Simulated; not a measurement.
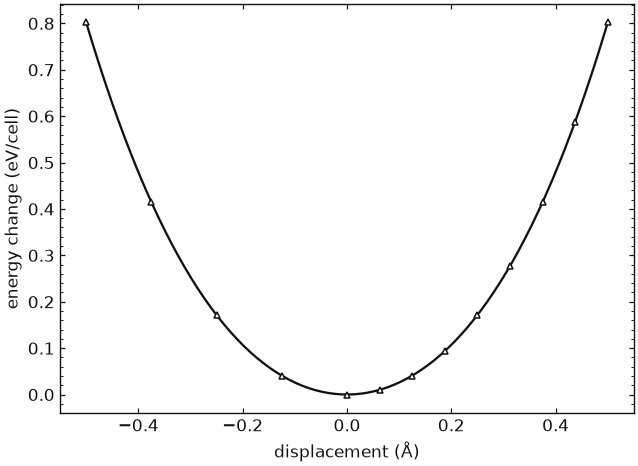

Plotted: energy change against displacement.

Method: all atoms of one element of a crystal moved along a line, all else fixed, by plane-wave density functional theory with PAW datasets, free energies less that of the undisturbed cell, pressure positive in compression; scalar-relativistic. Level: PBE, no spin polarisation.

**For which of these solids was it computed?**
A. SrTiO₃, Pm-3m (No. 221), 12.2 Å³/atom, moved element Sr, direction [0.0, -0.70711, -0.70711]
B. BAs, F-43m (No. 216), 13.9 Å³/atom, moved element B, direction [0.0, 0.0, 1.0]
C. SiNi₃, Pm-3m (No. 221), 10.8 Å³/atom, moved element Ni, direction [0.0, 1.0, 0.0]
D. Si₂Ni, Fm-3m (No. 225), 13.5 Å³/atom, moved element Si, direction [1.0, 0.0, 0.0]

C, SiNi₃: energy change from 0.0000 eV/cell to 0.8021 eV/cell. The others give: BAs, energy change from 0.0000 eV/cell to 0.6726 eV/cell; SrTiO₃, energy change from 0.0000 eV/cell to 0.0688 eV/cell; Si₂Ni, energy change from 0.00 eV/cell to 1.14 eV/cell.

For BAs, limits of the calculation: gap closes along the scan on a mesh chosen for the insulator.

For Si₂Ni, limits of the calculation: no spin polarisation, a magnetic state may lie lower.

For SiNi₃, limits of the calculation: no spin polarisation, a magnetic state may lie lower.

Cost: 36 of the runs behind this (PBE single point; inputs of 2 to 5 atoms) took 1.1 to 43 s of wall time each (median 14 s), on one thread of various Intel Xeon processors. Launch command: `dft run input.yaml --threads 1 --pin off --max-ram 2560MiB --backend cpu --events-out ev --progress --plain --runs-dir out`. The hosts were shared, so the times are rough. The program was a development build.
